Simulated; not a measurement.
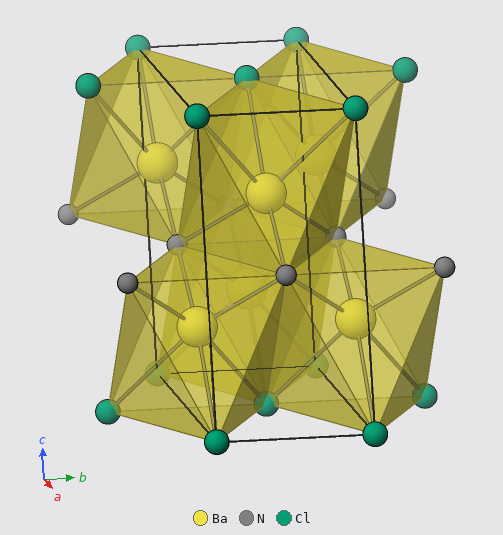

Polyhedral representation of a periodic structure, projected slightly off an axis. The conventional unit cell is outlined; an atom on or near a face, edge or corner is repeated at each equivalent position. Some neighbours outside the box are added.

Ba$_{2}$NCl, space group C2/m (No. 12), a = 7.107 Å, b = 3.951 Å, c = 7.983 Å, α = 90.00°, β = 107.26°, γ = 90.00°. The structure was taken from a structure listed in the Materials Project. The cell was then strained or its atoms displaced on purpose. A calculation with the program used it as input.

This one geometry was computed with an electronic-structure code (DFT, plane waves, PAW) at three levels of theory: r2SCAN, HSE06 and PBE. It was relaxed with r2SCAN and then strained.

How does the band gap change with the level of theory?

Answer. PBE: a gap of 0.97 eV, direct; r2SCAN: a gap of 1.16 eV, direct; HSE06: a gap of 1.85 eV, direct.

Collect the results in a table.

Answer.
| level | cutoff (eV) | k-mesh of the run's cell | gap (eV) | pressure (GPa) |
| --- | --- | --- | --- | --- |
| r2SCAN | 500 | 8×8×8 | 1.16 | 1.8 |
| HSE06 | 420 | 6×6×6 | 1.85 | 1.5 |
| PBE | 420 | 8×8×8 | 0.97 | 2.4 |

Gaps are taken on the k-mesh or band path of each run.

Wall-clock times with 4 atoms in the input: PBE single point, 6.2 s; r2SCAN single point, 16 s; HSE06 single point, 4.7 min. They ran on 4 threads of Arm Neoverse V1. The times give a sense of scale, and aren't a controlled comparison. The hosts were shared, and the program was a development build.
